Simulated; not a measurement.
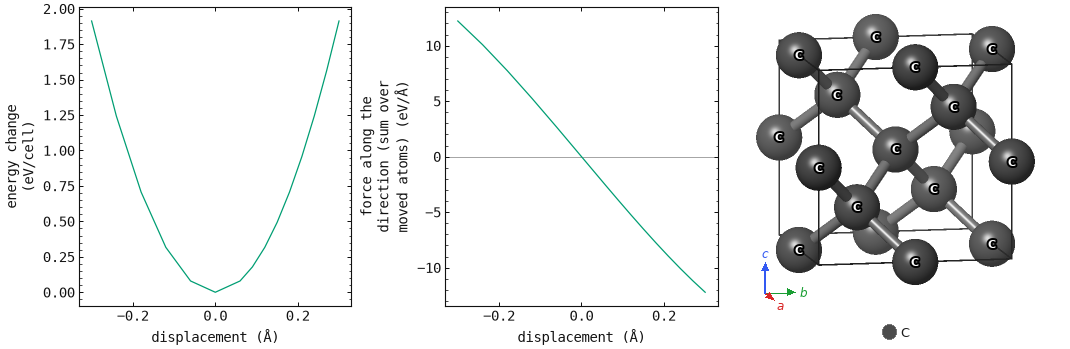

The figure shows the energy change and force along the direction (sum over moved atoms) against displacement for C, space group Fd-3m (No. 227). The cell is drawn beside the plot.

Structure:
```xyz
8
Lattice="3.5668 0.0000 0.0000 0.0000 -3.5668 0.0000 0.0000 0.0000 -3.5668" Properties=species:S:1:pos:R:3 pbc="T T T"
C     1.7834    0.0000    0.0000
C     0.0000   -1.7834    0.0000
C     0.0000    0.0000   -1.7834
C     1.7834   -1.7834   -1.7834
C     2.6751   -2.6751   -2.6751
C     0.8917   -0.8917   -2.6751
C     0.8917   -2.6751   -0.8917
C     2.6751   -0.8917   -0.8917
```

Method: one atom of a crystal moved along a line, all else fixed, by plane-wave density functional theory with PAW datasets, free energies less that of the undisturbed cell; scalar-relativistic. Level: PBE, no spin polarisation.

```csv
setting,value
wave cutoff,420 eV
k mesh,6×6×6
occupations,Gaussian
smearing width,0.05 eV
k shift,"(0, 0, 0) (mesh steps)"
start,as given
moved atom,1
direction,"(0, 0, 1) (Cartesian unit vector)"
```

The points at displacement −0.24, −0.12, 0.06, 0.18 and 0.3 follow from computed ones by symmetry.

Q: Is the starting structure at a minimum along this coordinate?

A: Yes: the energy rises on both sides of the starting structure, which is therefore a minimum along this path.

Q: What does the force along the direction (sum over moved atoms) do across the range?

A: It falls from 12.2 eV/Å at displacement −0.30 Å to −12.2 eV/Å at 0.30 Å, and changes sign near 0.00 Å.

Caveats: reference crystal is not relaxed.

The computed values:

```json
{"displacement (Å)": "-0.30", "energy change (eV/cell)": "1.91", "force along the direction (sum over moved atoms) (eV/Å)": "12.2"}
{"displacement (Å)": "-0.24", "energy change (eV/cell)": "1.24", "force along the direction (sum over moved atoms) (eV/Å)": "10.1"}
{"displacement (Å)": "-0.18", "energy change (eV/cell)": "0.71", "force along the direction (sum over moved atoms) (eV/Å)": "7.7"}
{"displacement (Å)": "-0.12", "energy change (eV/cell)": "0.32", "force along the direction (sum over moved atoms) (eV/Å)": "5.2"}
{"displacement (Å)": "-0.06", "energy change (eV/cell)": "0.08", "force along the direction (sum over moved atoms) (eV/Å)": "2.6"}
{"displacement (Å)": "0.00", "energy change (eV/cell)": "0.00", "force along the direction (sum over moved atoms) (eV/Å)": "0.0"}
{"displacement (Å)": "0.06", "energy change (eV/cell)": "0.08", "force along the direction (sum over moved atoms) (eV/Å)": "-2.6"}
{"displacement (Å)": "0.09", "energy change (eV/cell)": "0.18", "force along the direction (sum over moved atoms) (eV/Å)": "-4.0"}
{"displacement (Å)": "0.12", "energy change (eV/cell)": "0.32", "force along the direction (sum over moved atoms) (eV/Å)": "-5.2"}
{"displacement (Å)": "0.15", "energy change (eV/cell)": "0.49", "force along the direction (sum over moved atoms) (eV/Å)": "-6.5"}
{"displacement (Å)": "0.18", "energy change (eV/cell)": "0.71", "force along the direction (sum over moved atoms) (eV/Å)": "-7.7"}
{"displacement (Å)": "0.21", "energy change (eV/cell)": "0.96", "force along the direction (sum over moved atoms) (eV/Å)": "-8.9"}
{"displacement (Å)": "0.24", "energy change (eV/cell)": "1.24", "force along the direction (sum over moved atoms) (eV/Å)": "-10.1"}
{"displacement (Å)": "0.27", "energy change (eV/cell)": "1.56", "force along the direction (sum over moved atoms) (eV/Å)": "-11.2"}
{"displacement (Å)": "0.30", "energy change (eV/cell)": "1.91", "force along the direction (sum over moved atoms) (eV/Å)": "-12.2"}
```

Run times: 10 of the runs behind this (PBE single point; inputs of 8 atoms) needed 0.6 to 1.6 s of wall time each (median 1.2 s), on 2 threads of Intel Xeon 6975P-C (Granite Rapids). Launch command: `dft run input.yaml --threads 2 --pin off --max-ram 5120MiB --backend cpu --events-out ev --progress --plain --runs-dir out`. The hosts were shared, and the program was a development build.
